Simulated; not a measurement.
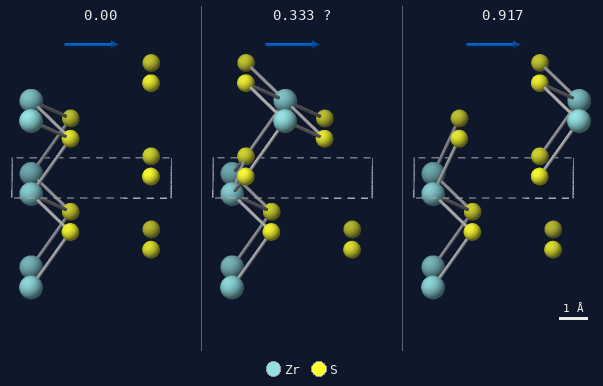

A scan of crystalline ZrS$_{2}$ (P-3m1): the crystal above a cut along the (1 0 0) plane of the conventional cell (between a plane of Zr below and one of S above, 1.05 Å apart) is slid rigidly by fractions of an in-plane lattice vector 5.88 Å long (a generalised stacking fault). One cut stands in each cell, which starts 12.6 Å high; nothing is relaxed, and the dashed outline marks the cut, the arrow on top the direction of slip. Style: ball-and-stick. Shown: the layers on both sides of the cut, from the side, nearly along the cut plane.

Computed with DFT PBEsol, scalar-relativistic, plane waves, PAW. Settings: plane-wave cutoff 420 eV; k-point mesh 7 × 5 × 3; occupations gaussian; smearing width 0.05 eV; no spin polarisation. Energies (free energies at the smearing named) are counted from the relaxed crystal.

| slip (fraction of the lattice vector) | γ (mJ/m²) |
| --- | --- |
| 0.0000 | 0 |
| 0.0833 | 610 |
| 0.1667 | 2101 |
| 0.2500 | 3200 |
| 0.3333 | ? |
| 0.4167 | 2359 |
| 0.5000 | 2087 |
| 0.5833 | 2453 |
| 0.6667 | 3080 |
| 0.7500 | 2930 |
| 0.8333 | 1824 |
| 0.9167 | 552 |

### Estimate the missing energy from the other rows, and compare with the calculation.

A straight line between the two neighbours gives 2780 mJ/m². A cubic through the four nearest rows (0.1667, 0.2500, 0.4167, 0.5000) gives, with Lagrange weights, (−0.1669)(2101) + (0.6672)(3200) + (0.6664)(2359) + (−0.1667)(2087) = 3009 mJ/m². The calculation gives 3041 mJ/m², so the cubic is 32 mJ/m² too low and the straight line 261 mJ/m² too low, as the curve bends downwards here.

The whole profile:

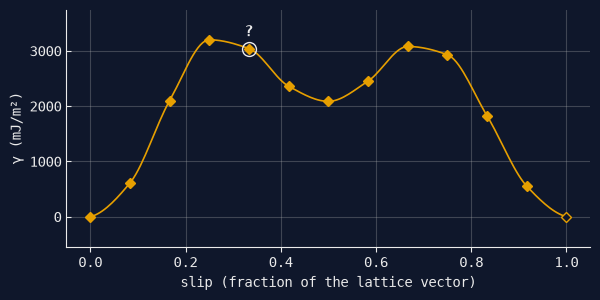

Timing: 12 of the runs behind this (PBEsol single point; inputs of 12 atoms) needed 19 to 39 s of wall time each (median 28 s), on 2 threads of Arm Neoverse V1. Launch command: `dft run input.yaml --threads 2 --pin off --max-ram 5120MiB --backend cpu --events-out ev --progress --plain --runs-dir out`. The hosts were shared, so the times are rough. The program was a development build.
